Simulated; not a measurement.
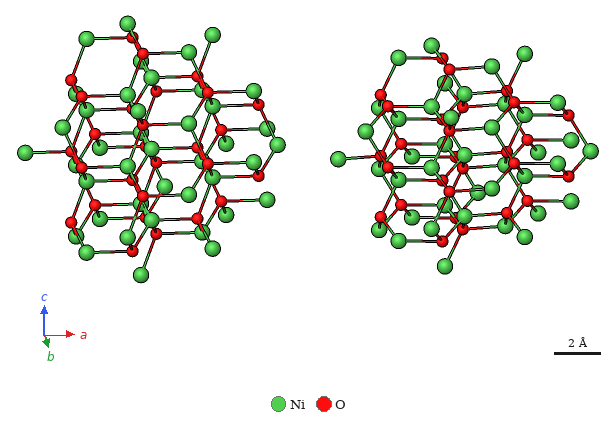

Two geometries of crystalline NiO (a generated structure, set up in P4_2/mnm) (coarse preliminary run), drawn at one scale. One is the start of a relaxation, the other its converged end. Style: ball-and-stick. Shown: the atoms within 5.8 Å of the atom that moves most (axes of the cell of the calculation), from a free direction.

Level of theory: DFT PBEsol, scalar-relativistic, plane waves, PAW. (plane-wave cutoff 420 eV; k-point mesh 4 × 4 × 6; occupations gaussian; smearing width 0.1 eV; collinear spin; cell and atoms relaxed; force threshold 0.05 eV/Å; at most 60 steps)

**Which of the two is the end point?**

The right one is the relaxed one. Case: Zn → Ni on all its sites, cell and atoms relaxed. The energy falls by 110 meV per atom in 10 accepted moves (14 points after the start). Largest force component: 0.16 eV/Å at the start, 0.0066 eV/Å at the end. Pressure: −13.15 GPa at the start and 0.00 GPa at the end. The line search rejected the trial steps at points 7, 9 of the run, counted from 0. At 2 points the geometry stayed and the basis and grid were re-selected for the new cell (energy shift of 2.7 meV per atom at most each time). The largest moves relative to the cell, 0.28 Å, are those of Ni atoms. By element the largest moves are Ni 0.28 Å, O 0.11 Å. The drawn cell changes as follows: a = b 5.551 → 5.552 Å (0.0 %), c 3.264 → 2.797 Å (−14.3 %); the volume changes by −14.3 %. Among the contacts that change: Ni–Ni 2.858 → 2.296 Å, Ni–O 2.021 → 1.917 Å, Ni–O 1.950 → 1.871 Å. Among the angles between lasting bonds that change: O–Ni–O 113.7° → 96.7°, Ni–O–Ni 113.7° → 96.7°, O–Ni–O 90.0° → 106.4°. The space group stays P4_2/mnm (No. 136). The program noted that the starting moments weren't kept.

Run time: the PBEsol cell relaxation behind this (8 atoms in its input) took 5.8 min (wall time) on 2 threads of AMD EPYC 7R43 (Zen 3), with a peak memory of 0.57 GiB. The command was `dft run input.yaml --threads 2 --pin off --max-ram 5120MiB --backend cpu --events-out ev --progress --plain --runs-dir out`. The host was shared, so the time is rough. The program was a development build.
